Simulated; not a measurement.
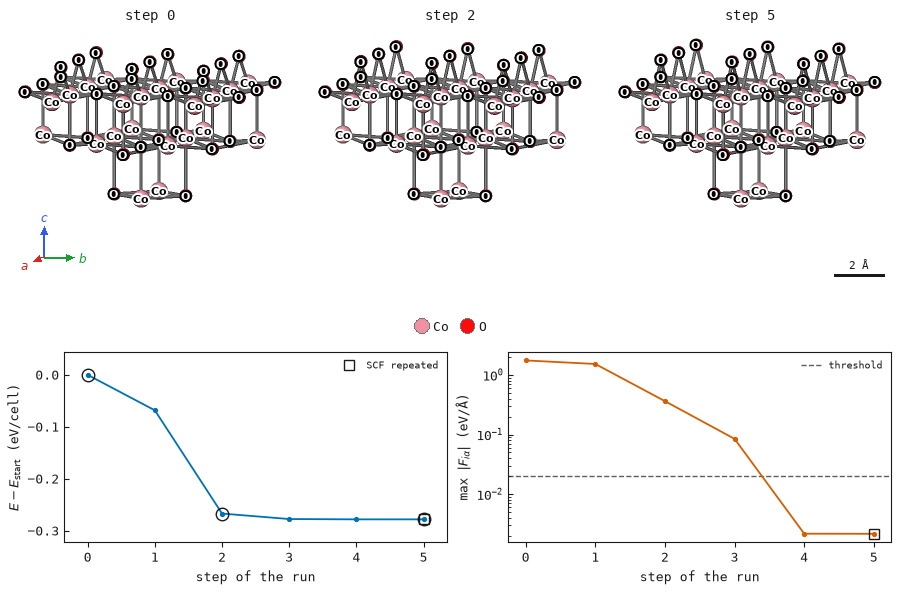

Frames of a constrained relaxation of a slab of composition Co₄O₅ (cut from the Fm-3m phase), marked on the history of the run. The picture is a ball-and-stick view of the atoms within 5.8 Å of the atom that moves most (axes of the 3 × 3 repeat of the cell, outlined in the plane, without the vacuum), seen slightly off an axis.

Case: O over the place (0/4, 2/4) of the surface cell, its height relaxed. The slab is the (1 0 0) face of CoO with O on it. 8 atoms are held fixed.

Level of theory: DFT PBEsol, scalar-relativistic, plane waves, PAW. Set-up: plane-wave cutoff 420 eV; k-point mesh 10 × 10 × 1; occupations gaussian; smearing width 0.1 eV; collinear spin; dipole correction; atoms relaxed in a fixed cell; force threshold 0.02 eV/Å; at most 25 steps.

> Describe the path.

After 4 accepted moves (5 points after the start) the energy has fallen by 0.278 eV per cell of the calculation. Largest force component left free by the constraints: 1.7 eV/Å at the start, 0.0022 eV/Å at the end. 1 step only repeated the SCF at the same geometry. The largest move is that of an O atom, 0.30 Å along the normal (+c). Co stays in place. The cell doesn't change. Some distances before and after: Co–O 1.931 → 2.136 Å. Bond angles that change, for instance: Co–O–Co 99.4° → 87.2°. The program noted that the starting moments weren't kept. The run may lie on a higher electronic state than the lowest, so the end point isn't shown to be the ground-state structure. The run took 3.8 min on 4 threads of Arm Neoverse V2, with other jobs on the host, peak memory 1.2 GiB. From step 0 to 2: an O atom moves most (0.24 Å), energy −0.267 eV per cell of the calculation. From step 2 to 5: an O atom moves most (0.06 Å), energy −11.1 meV per cell of the calculation.

```tsv
step	E − E(0), meV/atom	largest force component, eV/Å	note
0	0.00	1.7474	
1	-7.58	1.5224	
2	-29.65	0.3625	
3	-30.82	0.0845	
4	-30.89	0.0022	
5	-30.89	0.0022	same geometry, SCF repeated
```

Limits of the set-up: the periodic images lie only 2.9 Å apart, so the values are limited by the cell's size.
